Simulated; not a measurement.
## A series of single points on TaN

System: TaN (4 atoms in the cell).
Method: DFT PBE, scalar-relativistic, plane waves, PAW, PAW set soft_1, no spin polarisation.

The 7 runs differ only in the geometry, by a strain of the cell at fixed fractional positions. Against run 4, the strain is εxx = η and εyy = η. The structure derives from an entry of the Crystallography Open Database.

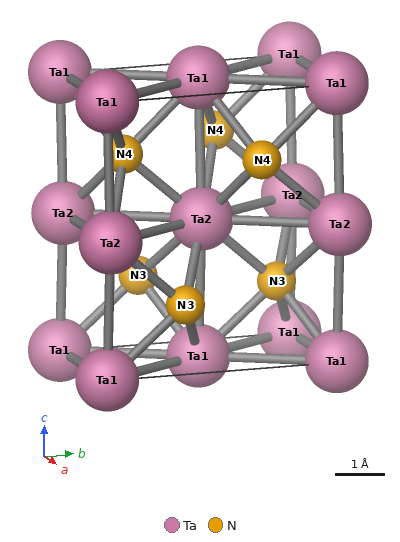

Figure 1. The structure of run 4 (ball-and-stick view of the cell 2 times as large as that of the calculation, set on its symmetry axes, seen slightly off an axis; atoms are numbered from 1 in the order of the input). An atom can appear more than once, as a periodic image.

**Input of run 4**
```yaml
crystal:
  lattice:
    - [2.9168996769, 0.0, 0.0]
    - [-1.4584498385, 2.5261092205, 0.0]
    - [0.0, 0.0, 5.9142266377]
  atoms:
    - { symbol: Ta, position: [-0.0342829754, 0.0, 0.0] }
    - { symbol: Ta, position: [0.0342829754, 0.0, 0.5] }
    - { symbol: "N", position: [0.3333333333, 0.6666666667, 0.25] }
    - { symbol: "N", position: [0.6666666667, 0.3333333333, 0.75] }
basis:
  ecutwfc: 520.0
kpoints:
  mp_grid: { grid: [15, 15, 8] }
hamiltonian:
  xc: pbe
  pseudopotentials: { kind: paw, paw: { folder: soft_1 } }
scf:
  occupations: { method: gaussian, width: 0.15 }
output:
  forces: true
  stress: true
  eigenvalues: true
```

Command:
```bash
dft run input.yaml --threads 2 --pin off --max-ram 4096MiB --backend cpu --events-out ev --progress --plain --runs-dir out
```

Run 3 differs from it as follows:
```diff
-    - [2.9168996769, 0.0, 0.0]
-    - [-1.4584498385, 2.5261092205, 0.0]
+    - [2.8781049112, 0.0, 0.0]
+    - [-1.4390524556, 2.4925119678, 0.0]
```

**Results, with one run withheld**

```csv
run,strain parameter η (%),"free energy per atom, from the lowest run given (meV)",pressure (GPa)
1,−4.0000,102.25,32.29
2,−2.6700,45.41,20.74
3,−1.3300,?,?
4,0.0000,0.00,1.53
5,1.3300,7.12,−6.31
6,2.6700,31.49,−13.21
7,4.0000,70.79,−19.16
```

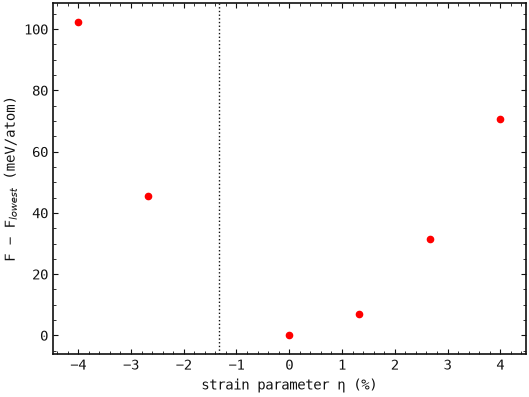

Figure 2. Free energy per atom of the runs given; the dotted line marks run 3.

Estimate the energy of run 3 from the others.

A cubic polynomial in the coordinate, fitted to the 6 runs given, misses them by at most 0.06 meV per atom. With x = η − 0.2217, it reads F = −0.13379 + 0.83722 x + 5.31 x² − 0.14959 x³ (meV per atom). At run 3 it gives 11.91 meV per atom, and the run itself gives 11.93. The fit has its minimum at η = 0.1431 %.

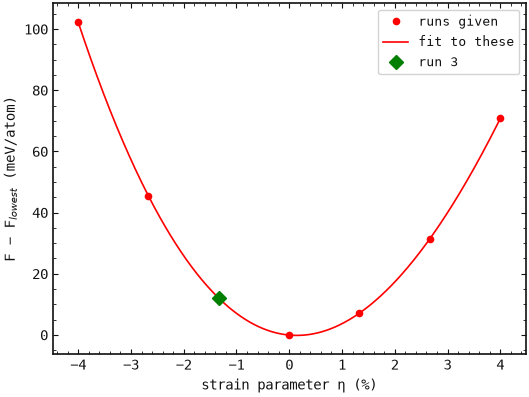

Figure 3. The fit and the withheld run.

**Output, shortened to warnings, some set-up lines, iterations and results (run 3)**
```
Basis set: ecut = 520 eV, 1149 PW (Γ), exchange–correlation on 48×48×90 points (8 copies of the dense FFT grid, shifted against one another)
Symmetry: 4 space group operations
k-points: 320 of 1800 (time reversal used)
Initial density: superposition of atomic densities (chi_scale 0.1, normalization cell, long waves kept (reshape's long-wave potential 0.00 eV rms))
[...]
SCF iter   1: F=—  HF=-20638.074067 eV  |F-HF|=—  |Δ(HF+E_count)|=         —  Δρ=4.59e-2  dr2=6.83e-1  ethr=3.10e-3  ⟨swp⟩=4.9  Hψ=29301  notcnv=0
SCF iter   2: F=—  HF=-20638.007075 eV  |F-HF|=—  |Δ(HF+E_count)|=   6.70e-2  Δρ=2.67e-2  dr2=1.54e-1  ethr=1.90e-3  ⟨swp⟩=2.0  Hψ=10815  notcnv=0
SCF iter   3: F=—  HF=-20638.006829 eV  |F-HF|=—  |Δ(HF+E_count)|=   2.46e-4  Δρ=9.91e-3  dr2=3.34e-2  ethr=4.28e-4  ⟨swp⟩=1.0  Hψ=7040  notcnv=0
SCF iter   4: F=—  HF=-20638.004269 eV  |F-HF|=—  |Δ(HF+E_count)|=   2.56e-3  Δρ=1.73e-3  dr2=1.35e-3  ethr=9.27e-5  ⟨swp⟩=2.1  Hψ=9995  notcnv=0
SCF iter   5: F=—  HF=-20638.004272 eV  |F-HF|=—  |Δ(HF+E_count)|=   2.76e-6  Δρ=3.23e-4  dr2=3.63e-5  ethr=3.74e-6  ⟨swp⟩=2.4  Hψ=10469  notcnv=0
SCF iter   6: F=—  HF=-20638.004275 eV  |F-HF|=—  |Δ(HF+E_count)|=   3.64e-6  Δρ=6.55e-5  dr2=1.86e-6  ethr=1.01e-7  ⟨swp⟩=2.0  Hψ=10189  notcnv=0
SCF iter   7: F=-20638.004275 eV  HF=-20638.004275 eV  |F-HF|=2.32e-8  |Δ(HF+E_count)|=   1.62e-7  Δρ=9.80e-6  dr2=4.37e-8  ethr=2.78e-10  ⟨swp⟩=3.5  Hψ=31144  notcnv=0
SCF 1 converged in 7 iterations: F = -20638.004275 eV  dr2 = 4.37e-8
SCF converged after 7 iterations
Free energy (F): -20638.004275 eV
Harris-Foulkes:  -20638.004275 eV  (|F-HF|=2.32e-8)
Internal energy: -20637.992418 eV  (E = F + TS)
E sigma→0 (E₀):  -20637.998346 eV
Entropy (-TS):   -0.011858 eV (-2.964 meV/atom)
Fermi energy:    20.483459 eV
--- Per-component energies (eV) ---
  E_band       = -93.089826
  E_kinetic    = 1050.940327
  E_local      = -1151.727654  (includes V_loc(G=0)·N_el)
  E_nonlocal   = 48.374228
  E_hartree    = 414.178174
  E_xc         = -764.544987
  E_vxc        = -622.349942  (∫ρ·V_xc dr)
  E_paw        = -16865.644146  (= ΣΔE_a)
  E_vpaw       = -246.682561  (= ΣTr[D̂ρ^β])
  E_aug_tail   = 0.000014  (compensation charges beyond the density's cutoff)
  E_ewald      = -3369.568373
  E_smearing   = -0.011858  (= −TS)
  E_closure    = 0.000000  (closes the sum)
  Σ components = -20638.004275   (vs F -20638.004275, Δ=0.00e0)
--- Forces (eV/Å), atoms counted from 1 ---
  atom   1  Ta     1.39425067     0.00000000     0.00000000
  atom   2  Ta    -1.39425067     0.00000000     0.00000000
  atom   3  N      0.00000000    -0.05461126     0.00000000
  atom   4  N      0.00000000     0.05461126     0.00000000
  max |Σ_I F_I| component: 2.22e-16 eV/Å
--- Stress (GPa, compression-positive) ---
       12.773521       0.000000       0.000000
        0.000000      12.067847       0.000000
        0.000000       0.000000       6.610462
  P = ⅓ Tr σ = 10.4839 GPa (104.839 kbar)
```

Notes: Spin–orbit coupling is left out, which matters for Ta.

Cost: 7 timed runs behind this (PBE single point; inputs of 4 atoms) took 28 to 31 s of wall time each (median 29 s), on 2 threads of Arm Neoverse N1. The hosts were shared with other jobs. The program was a development build.
